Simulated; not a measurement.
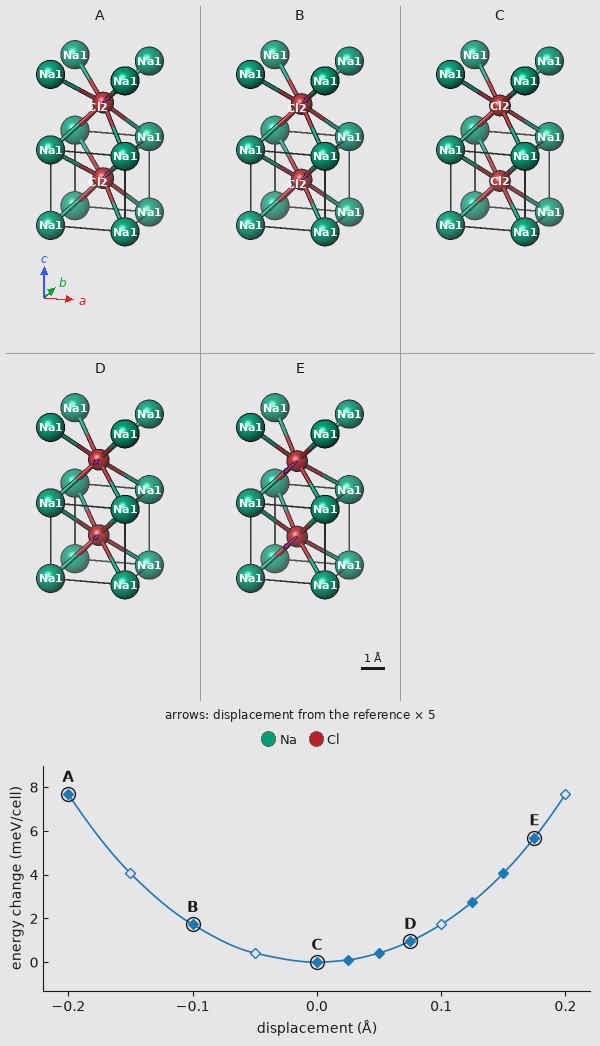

Energy scan for a crystal of NaCl (Pm-3m), in which the whole Cl sublattice is shifted rigidly, towards the nearest copy of atom 1 (Na) at 3.033 Å, all else fixed. The lettered frames are marked on the plot. Hollow markers are points alike by symmetry, not computed again. The picture is a ball-and-stick view of the cell of the calculation, repeated 1 × 1 × 2 with one cell outlined, seen slightly off an axis. Purple arrows: displacements from the reference.

All numbers below come from DFT PBE, scalar-relativistic, plane waves, PAW. Settings: plane-wave cutoff 420 eV; k-point mesh 6 × 6 × 6; occupations gaussian; smearing width 0.05 eV; no spin polarisation. Energies (free energies at the smearing named) are counted from the cell as listed in its source, which wasn't relaxed.

Q: What does the scan show?

A: Of the computed points the lowest is at the displacement 0.00 Å, 0.00 meV/cell. The end points stand at 7.68 meV/cell (−0.20 Å) and 7.68 meV/cell (0.20 Å). A fit over the points gives a curvature at zero of about 0.34 eV/Å² per cell. The well is symmetric. At the highest point the shortest interatomic distance is 2.83 Å, against 3.03 Å in the reference. The distortion takes the space group from Pm-3m to R3m.

Time and hardware: 9 of the runs behind this (PBE single point; inputs of 2 atoms) took 0.55 to 1 s of wall time each (median 0.99 s), on one thread (processor not recorded). The program was a development build.
